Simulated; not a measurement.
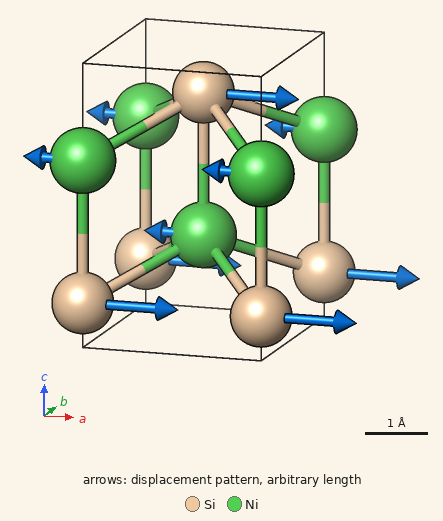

One vibrational mode of crystalline SiNi at the zone centre. The blue arrows are the displacements of the atoms (eigenvector over the root of the mass), of arbitrary overall length and sign. The picture is a ball-and-stick view of the cell of the calculation, seen slightly off an axis.

Theory: DFT PBE, scalar-relativistic, plane waves, PAW.

Input
```yaml
crystal:
  lattice:
    - [3.0286104789, 0.0, 0.0]
    - [0.0, 3.2832079633, 0.0]
    - [0.0, 0.0, 4.7143288799]
  atoms:
    - { symbol: Si, position: [0.5, 0.5, 0.8430786165] }
    - { symbol: Si, position: [0.0, 0.0, 0.1569213835] }
    - { symbol: Ni, position: [0.5, 0.5, 0.3420589963] }
    - { symbol: Ni, position: [0.0, 0.0, 0.6579410037] }
basis:
  ecutwfc: 420
kpoints:
  mp_grid: { grid: [16, 14, 10] }
hamiltonian:
  xc: pbe
scf:
  occupations: { method: fermi_dirac, width: 0.15 }
output:
  eigenvalues: true
phonons:
  method: dfpt
  eigenvectors: true
```

Command:
```bash
dft run input.yaml --threads 1 --pin off --max-ram 2560MiB --backend cpu --events-out ev --progress --plain --runs-dir out
```

The frequencies depend somewhat on the k-mesh and the smearing.

Describe the mode and give its frequency.

Answer. This is the B₃u mode at 239 cm⁻¹, optical level 3 of 9, counted from below, infrared-active by symmetry. The Si sublattice moves against the Ni sublattice, along a; the kinetic energy is shared as Si 68 %, Ni 32 %. In this calculation the crystal has no gap, so free carriers would screen its infrared response.

Limits of the set-up: an element that often carries a moment was run without spin polarisation.

Run time: the PBE phonon run behind this took 8.5 min (wall time) on one thread of Intel Xeon Platinum 8175M (Skylake/Cascade Lake), with a peak memory of 1.9 GiB. The host was shared, so the time is rough. The program was a development build.
